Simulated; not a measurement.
# What a change does: single-point calculation on Cu$_{2}$S

System: Cu$_{2}$S (Fm-3m, 3 atoms in the cell).
Method of run 1: DFT PBEsol, scalar-relativistic, plane waves, PAW, no spin polarisation.

The structure derives from a Materials Project entry. Text and figures count atoms from 1; the logs count them from 0 in places.

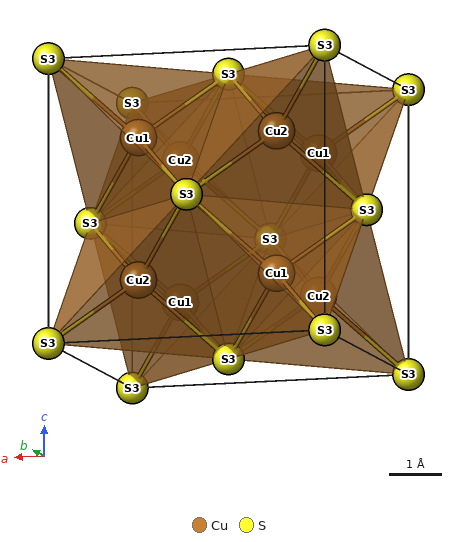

The structure as given in the input (polyhedral view of the cell 4 times as large as that of the calculation, set on its symmetry axes, seen at an oblique angle; polyhedra are completed across the faces of the cell; atoms are numbered from 1 in the order of the input). An atom can appear more than once, as a periodic image.

Input, run 1:
```yaml
crystal:
  lattice:
    - [0.0, 2.7871907072, 2.7871907072]
    - [2.7871907072, 0.0, 2.7871907072]
    - [2.7871907072, 2.7871907072, 0.0]
  atoms:
    - { symbol: Cu, position: [0.75, 0.75, 0.75] }
    - { symbol: Cu, position: [0.25, 0.25, 0.25] }
    - { symbol: S, position: [0.0, 0.0, 0.0] }
basis:
  ecutwfc: 420
  ecutrho_ratio: 4
kpoints:
  mp_grid: { grid: [10, 10, 10] }
hamiltonian:
  xc: pbesol
scf:
  occupations: { method: gaussian, width: 0.05 }
output:
  forces: true
  stress: true
  eigenvalues: true
```

Command:
```bash
dft run input.yaml --threads 4 --pin off --max-ram 7168MiB --backend cpu --events-out ev --progress --plain --runs-dir out
```

Hardware: 4 threads of Arm Neoverse V1, 24 GiB of memory available, shared host.

Output, shortened to warnings, some set-up lines, iterations and results (run 1):
```
Basis set: ecut = 420 eV, 869 PW (Γ), exchange–correlation on 54×54×54 points (8 copies of the dense FFT grid, shifted against one another)
Symmetry: 48 space group operations
k-points: 47 of 1000
Initial density: superposition of atomic densities (neutral atoms: chi_scale 0, normalization atom), corrected by the library's trained network
[...]
SCF iter   1: F=—  HF=-14062.653333 eV  |F-HF|=—  |Δ(HF+E_count)|=         —  Δρ=1.46e-2  dr2=5.74e-2  ethr=1.77e-3  ⟨swp⟩=5.2  Hψ=5206  notcnv=0
SCF iter   2: F=—  HF=-14062.653830 eV  |F-HF|=—  |Δ(HF+E_count)|=   4.97e-4  Δρ=1.56e-2  dr2=6.28e-2  ethr=1.31e-4  ⟨swp⟩=2.3  Hψ=2707  notcnv=0  defer=44
SCF iter   3: F=—  HF=-14062.638628 eV  |F-HF|=—  |Δ(HF+E_count)|=   1.52e-2  Δρ=5.07e-3  dr2=6.91e-3  ethr=1.31e-4  ⟨swp⟩=2.1  Hψ=1994  notcnv=0  defer=44
SCF iter   4: F=—  HF=-14062.637417 eV  |F-HF|=—  |Δ(HF+E_count)|=   1.21e-3  Δρ=1.28e-3  dr2=3.68e-4  ethr=1.57e-5  ⟨swp⟩=2.0  Hψ=2062  notcnv=0  defer=44
SCF iter   5: F=—  HF=-14062.637412 eV  |F-HF|=—  |Δ(HF+E_count)|=   4.58e-6  Δρ=1.16e-4  dr2=3.68e-6  ethr=8.36e-7  ⟨swp⟩=2.2  Hψ=1610  notcnv=0  defer=44
SCF iter   6: F=—  HF=-14062.637395 eV  |F-HF|=—  |Δ(HF+E_count)|=   1.72e-5  Δρ=8.12e-6  dr2=2.04e-8  ethr=2.27e-10  ⟨swp⟩=7.2  Hψ=6313  notcnv=0
SCF iter   7: F=-14062.637395 eV  HF=-14062.637395 eV  |F-HF|=4.71e-10  |Δ(HF+E_count)|=   1.28e-8  Δρ=1.36e-6  dr2=1.02e-9  ethr=4.64e-11  ⟨swp⟩=2.0  Hψ=4289  notcnv=0
SCF 1 converged in 7 iterations: F = -14062.637395 eV  dr2 = 1.02e-9
SCF converged after 7 iterations
Free energy (F): -14062.637395 eV
Harris-Foulkes:  -14062.637395 eV  (|F-HF|=4.71e-10)
Internal energy: -14062.637296 eV  (E = F + TS)
E sigma→0 (E₀):  -14062.637345 eV
Entropy (-TS):   -0.000099 eV (-0.033 meV/atom)
Fermi energy:    12.678404 eV
--- Per-component energies (eV) ---
  E_band       = -843.046491
  E_kinetic    = 708.388179
  E_local      = -9868.323471  (includes V_loc(G=0)·N_el)
  E_nonlocal   = 832.328795
  E_hartree    = 4368.129881
  E_xc         = -271.776000
  E_vxc        = -315.084347  (∫ρ·V_xc dr)
  E_paw        = -3854.639102  (= ΣΔE_a)
  E_vpaw       = -936.617199  (= ΣTr[D̂ρ^β])
  E_aug_tail   = 0.000509  (compensation charges beyond the density's cutoff)
  E_ewald      = -5977.220441
  E_core_change = 0.474354  (= ΣΔE_core)
  E_smearing   = -0.000099  (= −TS)
  E_closure    = -0.000000  (closes the sum)
  Σ components = -14062.637395   (vs F -14062.637395, Δ=0.00e0)
--- Forces (eV/Å), atoms counted from 1 ---
  atom   1  Cu    -0.00000000     0.00000000     0.00000000
  atom   2  Cu    -0.00000000     0.00000000     0.00000000
  atom   3  S     -0.00000000     0.00000000     0.00000000
  max |Σ_I F_I| component: 9.25e-18 eV/Å
--- Stress (GPa, compression-positive) ---
       -5.765353      -0.000000      -0.000000
       -0.000000      -5.765353       0.000000
       -0.000000       0.000000      -5.765353
  P = ⅓ Tr σ = -5.7654 GPa (-57.654 kbar)
```

The input of run 2 differs as follows (lines with − go, lines with + come):
```diff
-    - [0.0, 2.7871907072, 2.7871907072]
-    - [2.7871907072, 0.0, 2.7871907072]
-    - [2.7871907072, 2.7871907072, 0.0]
+    - [0.0, 2.7510139848, 2.7510139848]
+    - [2.7510139848, 0.0, 2.7510139848]
+    - [2.7510139848, 2.7510139848, 0.0]
```

Predict how the results change.

With the same functional and potentials, run 2 lies 13.5 meV per atom lower. The pressure goes from −5.77 to −1.91 GPa. The volume per atom goes from 14.43 to 13.88 Å³. The cell is scaled evenly with the atoms at fixed fractional positions, so −ΔP/Δ ln V estimates the bulk modulus midway between the two volumes: about 98 GPa. The number of SCF iterations is the same.

Output, shortened to warnings, some set-up lines, iterations and results (run 2):
```
Basis set: ecut = 420 eV, 869 PW (Γ), exchange–correlation on 54×54×54 points (8 copies of the dense FFT grid, shifted against one another)
Symmetry: 48 space group operations
k-points: 47 of 1000
Initial density: superposition of atomic densities (neutral atoms: chi_scale 0, normalization atom), corrected by the library's trained network
[...]
SCF iter   1: F=—  HF=-14062.693852 eV  |F-HF|=—  |Δ(HF+E_count)|=         —  Δρ=1.48e-2  dr2=5.60e-2  ethr=1.77e-3  ⟨swp⟩=5.3  Hψ=5255  notcnv=0
SCF iter   2: F=—  HF=-14062.685674 eV  |F-HF|=—  |Δ(HF+E_count)|=   8.18e-3  Δρ=7.67e-3  dr2=2.02e-2  ethr=1.27e-4  ⟨swp⟩=2.3  Hψ=2545  notcnv=0  defer=44
SCF iter   3: F=—  HF=-14062.678692 eV  |F-HF|=—  |Δ(HF+E_count)|=   6.98e-3  Δρ=3.94e-3  dr2=4.02e-3  ethr=4.59e-5  ⟨swp⟩=2.0  Hψ=2032  notcnv=0  defer=44
SCF iter   4: F=—  HF=-14062.678059 eV  |F-HF|=—  |Δ(HF+E_count)|=   6.33e-4  Δρ=8.41e-4  dr2=2.00e-4  ethr=9.14e-6  ⟨swp⟩=2.0  Hψ=1514  notcnv=0  defer=44
SCF iter   5: F=—  HF=-14062.678039 eV  |F-HF|=—  |Δ(HF+E_count)|=   1.95e-5  Δρ=1.93e-4  dr2=8.76e-6  ethr=4.55e-7  ⟨swp⟩=2.0  Hψ=1628  notcnv=0  defer=44
SCF iter   6: F=—  HF=-14062.678038 eV  |F-HF|=—  |Δ(HF+E_count)|=   1.00e-6  Δρ=3.80e-5  dr2=3.26e-7  ethr=1.99e-8  ⟨swp⟩=2.0  Hψ=1845  notcnv=0  defer=44
SCF iter   7: F=-14062.678039 eV  HF=-14062.678039 eV  |F-HF|=1.54e-9  |Δ(HF+E_count)|=   2.43e-7  Δρ=6.35e-6  dr2=6.30e-9  ethr=2.27e-10  ⟨swp⟩=8.1  Hψ=5659  notcnv=0
SCF 1 converged in 7 iterations: F = -14062.678039 eV  dr2 = 6.30e-9
SCF converged after 7 iterations
Free energy (F): -14062.678039 eV
Harris-Foulkes:  -14062.678039 eV  (|F-HF|=1.54e-9)
Internal energy: -14062.677955 eV  (E = F + TS)
E sigma→0 (E₀):  -14062.677997 eV
Entropy (-TS):   -0.000084 eV (-0.028 meV/atom)
Fermi energy:    13.437154 eV
--- Per-component energies (eV) ---
  E_band       = -818.210577
  E_kinetic    = 710.046267
  E_local      = -9735.805801  (includes V_loc(G=0)·N_el)
  E_nonlocal   = 831.033651
  E_hartree    = 4313.549102
  E_xc         = -272.834945
  E_vxc        = -316.493569  (∫ρ·V_xc dr)
  E_paw        = -3853.318342  (= ΣΔE_a)
  E_vpaw       = -934.096698  (= ΣTr[D̂ρ^β])
  E_aug_tail   = 0.000580  (compensation charges beyond the density's cutoff)
  E_ewald      = -6055.822820
  E_core_change = 0.474354  (= ΣΔE_core)
  E_smearing   = -0.000084  (= −TS)
  E_closure    = 0.000000  (closes the sum)
  Σ components = -14062.678039   (vs F -14062.678039, Δ=0.00e0)
--- Forces (eV/Å), atoms counted from 1 ---
  atom   1  Cu     0.00000000    -0.00000000     0.00000000
  atom   2  Cu    -0.00000000     0.00000000    -0.00000000
  atom   3  S     -0.00000000     0.00000000     0.00000000
  max |Σ_I F_I| component: 4.63e-18 eV/Å
--- Stress (GPa, compression-positive) ---
       -1.908042      -0.000000      -0.000000
       -0.000000      -1.908042      -0.000000
        0.000000       0.000000      -1.908042
  P = ⅓ Tr σ = -1.9080 GPa (-19.080 kbar)
```

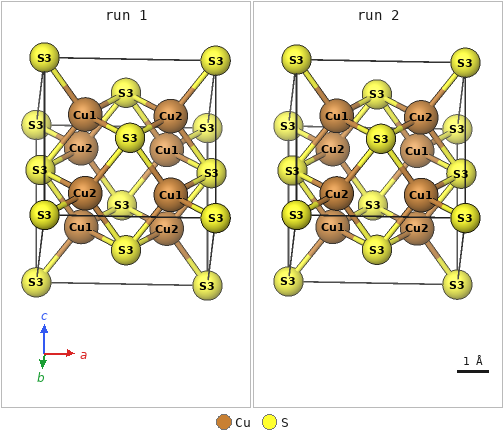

The two input geometries at one scale (ball-and-stick view of the cell 4 times as large as that of the calculation, set on its symmetry axes, seen at an oblique angle). No atom moves by more than 0.005 Å relative to the cell. The drawn cell changes as follows: a = b = c 5.574 → 5.502 Å (−1.3 %); the volume changes by −3.8 %. Among the contacts that change: Cu1–S3 2.414 → 2.382 Å.

The two runs side by side:

```tsv
quantity	run 1	run 2
outcome	converged	converged
free energy per atom (eV)	−4687.5458	−4687.5593
gap on the mesh (eV)	0.00	0.00
pressure (GPa)	−5.77	−1.91
volume per atom (Å³)	14.43	13.88
largest force (eV/Å)	0.000	0.000
SCF iterations	7	7
irreducible k-points	47	47
plane waves at Γ	869	869
wall time (shared host)	1.1 s	0.94 s
```

For run 1: The cell is under a tension of 5.8 GPa at this level, so it is not at its equilibrium volume.
